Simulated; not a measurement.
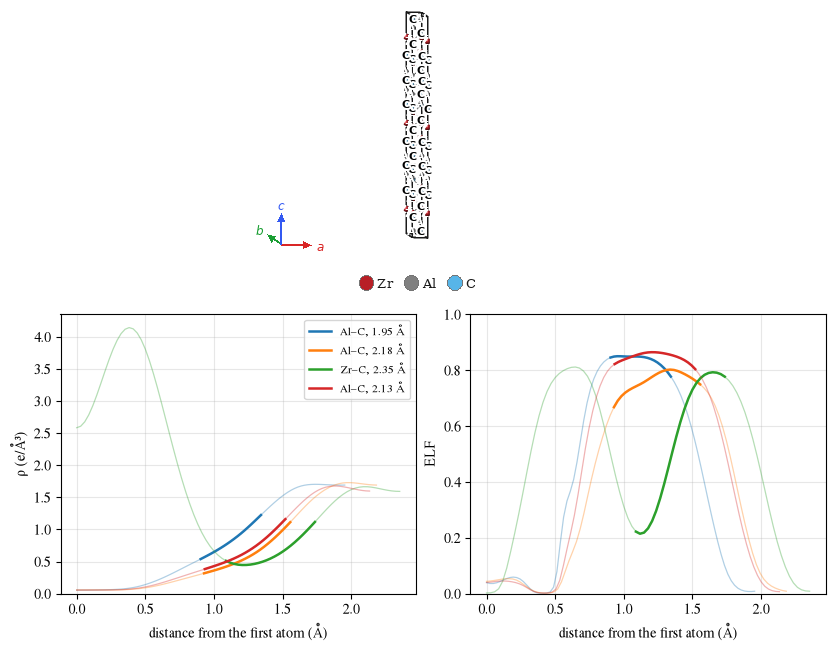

The picture shows: Zr$_{3}$Al$_{4}$C$_{6}$. Valence charge density (pseudo) and electron localisation function along straight lines between neighbouring atoms. Thin, pale parts lie inside the atomic spheres. The structure is drawn too.

Space group R-3m; a cell that goes back to a database of computed crystals (as listed there, or changed since), not necessarily the ambient phase; computed pressure about −3 GPa in this cell.

Level of theory: DFT, r2SCAN, plane-wave PAW, default files, scalar-relativistic.

Core electrons are frozen (PAW), and the valence fields are smoothed inside the atomic spheres.

Compare the contacts.

Al–C (1.95 Å): ρ at the midpoint is about 0.62 e/Å³; the ELF peaks at about 0.85 between the atoms.
Al–C (2.18 Å): the density is about 0.42 e/Å³ at the midpoint; the ELF peaks at about 0.80 in the valence shell of C, 0.8 Å from its nucleus, and is about 0.75 at the midpoint.
Zr–C (2.35 Å): the density is about 0.45 e/Å³ at the midpoint; the ELF peaks at about 0.80 in the valence shell of C, 0.7 Å from its nucleus, and is about 0.25 at the midpoint: no localised pair shows between them.
Al–C (2.13 Å): the density is about 0.48 e/Å³ at the midpoint; the ELF peaks at about 0.85 between the atoms.

The run behind this (13 atoms in its input) took 1.8 min of wall time on one thread of Intel Xeon 6975P-C (Granite Rapids). Command: `dft run input.yaml --threads 1 --pin off --max-ram 2560MiB --backend cpu --events-out ev --progress --plain --runs-dir out`. The host was shared, and the program was a development build.
